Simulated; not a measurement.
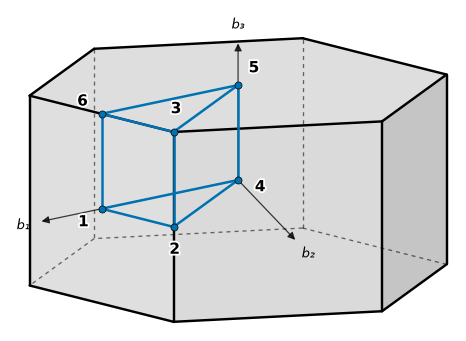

For Yb, the input geometry of an electronic-structure calculation (not necessarily at equilibrium); the starting structure was generated, so it need not be a known form of this composition: the first Brillouin zone of a primitive hexagonal lattice (hP; extended symbol hP2) is drawn with its special points numbered. Symmetry computed with spglib at a tolerance of 0.002 Å; standard conventional cell.

a = 3.684 Å, b = 3.684 Å, c = 6.046 Å, α = 90.00°, β = 90.00°, γ = 120.00°.

Labels and path follow the convention of Hinuma et al. (2017), as computed by seekpath; the arrows show the directions of the reciprocal primitive vectors b₁, b₂, b₃, in which coordinates are given.

**Give the label and coordinates of each numbered point.**

| no. | label | coordinates |
| --- | --- | --- |
| 1 | M | (1/2, 0, 0) |
| 2 | K | (1/3, 1/3, 0) |
| 3 | H | (1/3, 1/3, 1/2) |
| 4 | Γ | (0, 0, 0) |
| 5 | A | (0, 0, 1/2) |
| 6 | L | (1/2, 0, 1/2) |

Timing: the run behind this (2 atoms in its input) took 21 s on one thread (processor not recorded). The program was a development build.
